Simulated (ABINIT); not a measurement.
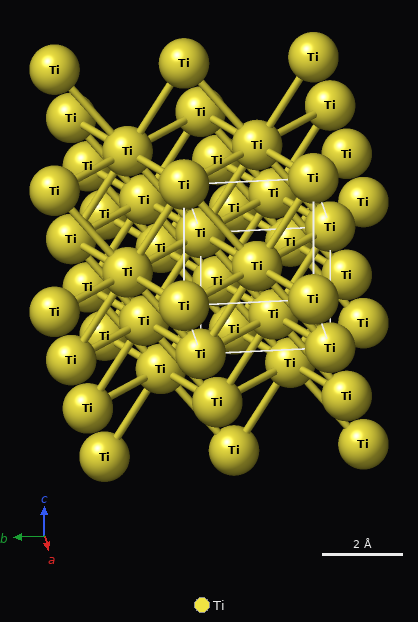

*The structure as given in the input (ball-and-stick view of the cell 2 times as large as that of the calculation, set on its symmetry axes, repeated 3 × 2 × 2, seen at an oblique angle). An atom can appear more than once, as a periodic image.*

Near neighbours in the periodic cell (some may lie outside the picture): Ti has 8 Ti at 2.84 Å.

**Optical-spectrum calculation, with input and output: Ti (part 1 of 2)**

System: Ti (1 atom in the cell).
Method: Kohn-Sham DFT of a periodic cell, PBEsol, PseudoDojo NC SR PBEsol v0.4.1 standard, no spin polarisation (ABINIT 10.8.3).

The structure derives from an entry of the Crystallography Open Database.

Log:
```
.Version 10.8.3 of ABINIT
 DATASET    1 : space group Im -3 m (#229); Bravais cI (body-center cubic)
================================================================================
 Values of the parameters that define the memory need for DATASET  1.
     intxc =       0    ionmov =       0      iscf =       7    lmnmax =       6
     lnmax =       6     mgfft =      30  mpssoang =       3    mqgrid =    3001
     natom =       1  nloc_mem =       1    nspden =       1   nspinor =       1
    nsppol =       1      nsym =      48    n1xccc =    2501    ntypat =       1
    occopt =       4   xclevel =       2
       mpw =        1355          nfft =       27000          nkpt =         168
================================================================================
================================================================================

 DATASET    2 : space group Im -3 m (#229); Bravais cI (body-center cubic)
================================================================================
 Values of the parameters that define the memory need for DATASET  2.
     intxc =       0    ionmov =       0      iscf =      -3    lmnmax =       6
     lnmax =       6     mgfft =      30  mpssoang =       3    mqgrid =    3001
     natom =       1  nloc_mem =       1    nspden =       1   nspinor =       1
    nsppol =       1      nsym =      48    n1xccc =    2501    ntypat =       1
    occopt =       4   xclevel =       2
       mpw =        1355          nfft =       27000          nkpt =         168
================================================================================
================================================================================

 DATASET    3 : space group Im -3 m (#229); Bravais cI (body-center cubic)
================================================================================
 Values of the parameters that define the memory need for DATASET  3.
     intxc =       0    ionmov =       0      iscf =       7    lmnmax =       6
     lnmax =       6     mgfft =      30  mpssoang =       3    mqgrid =    3001
     natom =       1  nloc_mem =       1    nspden =       1   nspinor =       1
    nsppol =       1      nsym =      48    n1xccc =    2501    ntypat =       1
    occopt =       4   xclevel =       2
       mpw =        1355          nfft =       27000          nkpt =         168
================================================================================
================================================================================

--------------------------------------------------------------------------------
------------- Echo of variables that govern the present computation ------------
--------------------------------------------------------------------------------
 -outvars: echo values of preprocessed input variables --------
            acell      5.3711598245E+00  5.3711598245E+00  5.3711598245E+00 Bohr
              amu      4.78800000E+01
             ecut      3.80000000E+01 Hartree
           getden1          0
           getden2          1
           getden3          0
           getwfk1          0
           getwfk2          0
           getwfk3          2
             iscf1          7
             iscf2         -3
             iscf3          7
              ixc     -116133
           jdtset        1    2    3
                       outvar_i_n : Printing only first  50 k-points.
         kptrlatt       14    0   14      0   14   14    -14  -14    0
          kptrlen      8.68291360E+01
            natom           1
            nband1         10
            nband2         22
            nband3         18
           nbdbuf1          0
           nbdbuf2          4
           nbdbuf3          0
           ndtset           3
            ngfft          30      30      30
             nkpt         168
            nstep1         80
            nstep2        120
            nstep3         80
             nsym          48
           ntypat           1
                       prtocc : prtvol=0, do not print more k-points.
                       prtocc : prtvol=0, do not print more k-points.
                       prtocc : prtvol=0, do not print more k-points.
           occopt           4
        optdriver1          0
        optdriver2          0
        optdriver3          8
           prtden1          1
           prtden2          0
           prtden3          1
        prtebands           0
           prteig           0
           prtevk1          0
           prtevk2          0
           prtevk3          1
            prtwf1          0
            prtwf2          1
            prtwf3          1
            rprim     -5.7735026920E-01  5.7735026920E-01  5.7735026920E-01
                       5.7735026920E-01 -5.7735026920E-01  5.7735026920E-01
                       5.7735026920E-01  5.7735026920E-01 -5.7735026920E-01
           shiftk      5.00000000E-01  5.00000000E-01 -5.00000000E-01
          spgroup         229
           tolvrs1     1.00000000E-12
           tolvrs2     0.00000000E+00
           tolvrs3     0.00000000E+00
           tolwfr1     0.00000000E+00
           tolwfr2     1.00000000E-12
           tolwfr3     0.00000000E+00
           tsmear      4.99790782E-03 Hartree
            typat      1
         wfk_task1          0
         wfk_task2          0
         wfk_task3          7
                       outvars : Printing only first  50 k-points.
            znucl       22.00000

================================================================================

 chkinp: Checking input parameters for consistency, jdtset=   1.

 chkinp: Checking input parameters for consistency, jdtset=   2.

 chkinp: Checking input parameters for consistency, jdtset=   3.

================================================================================
== DATASET  1 ==================================================================

--- !DatasetInfo
iteration_state: {dtset: 1, }
dimensions: {natom: 1, nkpt: 168, mband: 10, nsppol: 1, nspinor: 1, nspden: 1, mpw: 1355, }
cutoff_energies: {ecut:  38.0, pawecutdg:  -1.0, }
electrons: {nelect:   1.20000000E+01, charge:   0.00000000E+00, occopt:   4.00000000E+00, tsmear:   4.99790782E-03, }
meta: {optdriver: 0, ionmov: 0, optcell: 0, iscf: 7, paral_kgb: 0, }
...

 Real(R)+Recip(G) space primitive vectors, cartesian coordinates (Bohr,Bohr^-1):
 R(1)= -3.1010406  3.1010406  3.1010406  G(1)=  0.0000000  0.1612362  0.1612362
 R(2)=  3.1010406 -3.1010406  3.1010406  G(2)=  0.1612362  0.0000000  0.1612362
 R(3)=  3.1010406  3.1010406 -3.1010406  G(3)=  0.1612362  0.1612362  0.0000000
 Unit cell volume ucvol=  1.1928404E+02 bohr^3
 Angles (23,13,12)=  1.09471221E+02  1.09471221E+02  1.09471221E+02 degrees

 getcut: wavevector=  0.0000  0.0000  0.0000  ngfft=  30  30  30
         ecut(hartree)=     38.000   => boxcut(ratio)=   2.01278

--- Pseudopotential description ------------------------------------------------
- pspini: atom type   1  psp file is ./Ti.upf
  22.00000  12.00000  180301                  znucl, zion, pspdat
12 -116133 2 -1 1586                          pspcod,pspxc,lmax,lloc,mmax
     nproj     2     2     2

   1.77230422E+02                                ecore*ucvol(ha*bohr**3)
--------------------------------------------------------------------------------

================================================================================

--- !BeginCycle
iteration_state: {dtset: 1, }
solver: {iscf: 7, nstep: 80, nline: 4, wfoptalg: 0, }
tolerances: {tolvrs: 1.00E-12, }
...

     iter   Etot(hartree)      deltaE(h)  residm     vres2
 ETOT  1  -59.253265173879    -5.925E+01 3.356E-01 4.692E+01
 ETOT  2  -59.281259688216    -2.799E-02 2.055E-01 4.793E+01
 ETOT  3  -59.295964478798    -1.470E-02 5.382E-02 1.222E-01
 ETOT  4  -59.296012201379    -4.772E-05 1.356E-02 7.166E-03
 ETOT  5  -59.296014392188    -2.191E-06 1.844E-02 7.453E-06
 ETOT  6  -59.296014399743    -7.555E-09 2.202E-03 5.162E-09
 ETOT  7  -59.296014399812    -6.965E-11 4.611E-03 2.067E-09
 ETOT  8  -59.296014399815    -2.323E-12 3.417E-04 4.817E-11
 ETOT  9  -59.296014399815     1.208E-13 6.181E-04 1.784E-14

 At SCF step    9       vres2   =  1.78E-14 < tolvrs=  1.00E-12 =>converged.

 Cartesian components of stress tensor (hartree/bohr^3)
  sigma(1 1)=  2.35665604E-04  sigma(3 2)=  0.00000000E+00
  sigma(2 2)=  2.35665604E-04  sigma(3 1)=  0.00000000E+00
  sigma(3 3)=  2.35665604E-04  sigma(2 1)=  0.00000000E+00

--- !ResultsGS
iteration_state: {dtset: 1, }
comment   : Summary of ground state results
lattice_vectors:
- [ -3.1010406,   3.1010406,   3.1010406, ]
- [  3.1010406,  -3.1010406,   3.1010406, ]
- [  3.1010406,   3.1010406,  -3.1010406, ]
lattice_lengths: [   5.37116,    5.37116,    5.37116, ]
lattice_angles: [109.471, 109.471, 109.471, ] # degrees, (23, 13, 12)
lattice_volume:   1.1928404E+02
convergence: {deltae:  1.208E-13, res2:  1.784E-14, residm:  6.181E-04, diffor: null, }
etotal    :  -5.92960144E+01
entropy   :   0.00000000E+00
fermie    :   3.44889576E-01
cartesian_stress_tensor: # hartree/bohr^3
- [  2.35665604E-04,   0.00000000E+00,   0.00000000E+00, ]
- [  0.00000000E+00,   2.35665604E-04,   0.00000000E+00, ]
- [  0.00000000E+00,   0.00000000E+00,   2.35665604E-04, ]
pressure_GPa:  -6.9335E+00
xred      :
- [  0.0000E+00,   0.0000E+00,   0.0000E+00, Ti]
cartesian_forces: # hartree/bohr
- [ -0.00000000E+00,  -0.00000000E+00,  -0.00000000E+00, ]
force_length_stats: {min:   0.00000000E+00, max:   0.00000000E+00, mean:   0.00000000E+00, }
...

 Integrated electronic density in atomic spheres:
 ------------------------------------------------
 Atom  Sphere_radius  Integrated_density
    1        2.00000          9.51785150
================================================================================

 ----iterations are completed or convergence reached----

 Mean square residual over all n,k,spin=   47.464E-08; max=  61.811E-05
 reduced coordinates (array xred) for    1 atoms
       0.000000000000      0.000000000000      0.000000000000
 rms dE/dt=  0.0000E+00; max dE/dt=  0.0000E+00; dE/dt below (all hartree)
    1       0.000000000000      0.000000000000      0.000000000000

 cartesian coordinates (angstrom) at end:
    1      0.00000000000000     0.00000000000000     0.00000000000000
```
